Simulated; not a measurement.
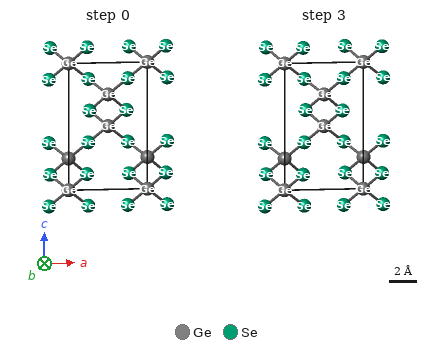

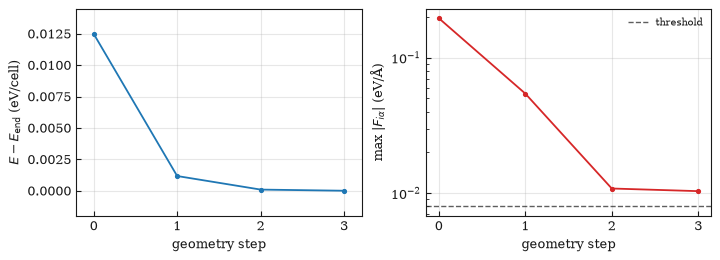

First and last geometry of a relaxation of crystalline GeSe2 (set up in C2), with the history of the run. The picture is a ball-and-stick view of the cell of the calculation, seen along the b axis.

Case: shear of c along a, cell held, atoms relaxed: +2.0 %.

The calculation used DFT PBE, scalar-relativistic, plane waves, PAW.

Input
```yaml
crystal:
  lattice:
    - [6.0424239669, 0.0, 0.0]
    - [0.0, 6.0424239669, 0.0]
    - [0.1940569186, 0.0, 9.7028459313]
  atoms:
    - { symbol: Ge, position: [0.0, 0.5, 0.25] }
    - { symbol: Ge, position: [0.0, 0.0, 0.0] }
    - { symbol: Ge, position: [0.5, 0.0, 0.75] }
    - { symbol: Ge, position: [0.5, 0.5, 0.5] }
    - { symbol: Se, position: [0.25, 0.2650250775, 0.375] }
    - { symbol: Se, position: [0.7650250775, 0.25, 0.125] }
    - { symbol: Se, position: [0.2349749225, 0.75, 0.125] }
    - { symbol: Se, position: [0.75, 0.7349749225, 0.375] }
    - { symbol: Se, position: [0.75, 0.7650250775, 0.875] }
    - { symbol: Se, position: [0.2650250775, 0.75, 0.625] }
    - { symbol: Se, position: [0.7349749225, 0.25, 0.625] }
    - { symbol: Se, position: [0.25, 0.2349749225, 0.875] }
basis:
  ecutwfc: 420
kpoints:
  mp_grid: { grid: [6, 6, 4] }
hamiltonian:
  xc: pbe
scf:
  occupations: { method: gaussian, width: 0.02 }
output:
  forces: true
  stress: true
  eigenvalues: true
relax:
  adjacent_minimum: "off"
  f_tol: 0.008
  max_steps: 40
```

Command:
```bash
dft run input.yaml --threads 1 --pin off --max-ram 2560MiB --backend cpu --events-out ev --progress --plain --runs-dir out
```

Did the run converge, and what did it change?

The run was cut off at its time limit before it had confirmed the relaxation, so the last structure need not be the relaxed one. The largest moves, 0.047 Å, are those of Se6, Se7, Se10 and Se11. Se6 goes along [0 −1 3]. By element the largest moves are Se 0.047 Å, Ge 0.008 Å. The cell doesn't change. Among the contacts that change: Ge1–Se7 2.388 → 2.401 Å, Ge1–Se6 2.416 → 2.404 Å, Ge1–Se5 2.417 → 2.406 Å. The space group stays C2 (No. 5). The energy falls by 12.5 meV per cell of the calculation in 3 geometry steps. Largest force component: 0.2 eV/Å at the start, 0.01 eV/Å at the end. Cost: 7.7 min on 1 thread of Intel(R) Xeon(R) 6975P-C (Granite Rapids), on a shared host, peak memory 1.6 GiB.

| step | E − E(0), meV/atom | largest force component, eV/Å |
| --- | --- | --- |
| 0 | 0.00 | 0.1955 |
| 1 | -0.94 | 0.0544 |
| 2 | -1.03 | 0.0108 |
| 3 | -1.04 | 0.0104 |
